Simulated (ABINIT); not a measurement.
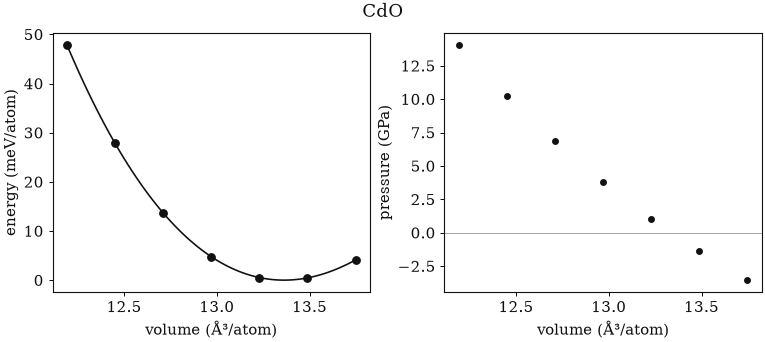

Plotted: energy and pressure against volume for CdO, space group Fm-3m (No. 225).

Starting cell:
```yaml
crystal:
  lattice:
    - [0.00000, 2.34950, 2.34950]
    - [2.34950, 0.00000, 2.34950]
    - [2.34950, 2.34950, 0.00000]
  atoms:
    - { symbol: Cd, position: [0.00000, 0.00000, 0.00000] }
    - { symbol: O, position: [0.50000, 0.50000, 0.50000] }
```

Method: plane-wave DFT, no spin polarisation; energies at scaled volumes of the given cell, shape and fractions fixed, counted from the fit's minimum, third-order Birch-Murnaghan fit (ABINIT 10.8.3). Level: PBE with D3.

- k mesh: 10×10×10
- occupations: Fermi–Dirac
- smearing width: 0.05 eV
- potentials: JTH PAW PBE v2.0
- wave cutoff: 625.9 eV
- program settings: ecut fine grid 1224.51 eV

Question: Give the fitted equation-of-state parameters.

Answer: A third-order Birch–Murnaghan fit gives V0 = 13.36 Å³/atom, B0 = 125 GPa and B′ = 4.8.

Question: What does the pressure do across the range?

Answer: It falls from 14.07 GPa at volume 12.19 Å³/atom to −3.55 GPa at 13.75 Å³/atom, and changes sign near 13.34 Å³/atom.

Limits of the calculation: pressures at fixed basis lie under the slope of the energies.

The PBE+D3 equation of state behind this (2 atoms in its input) needed 1.9 min of wall time on one thread of Arm Neoverse V2. Launch command: `abinit run.abi > log 2>&1`. The host was shared with other jobs.
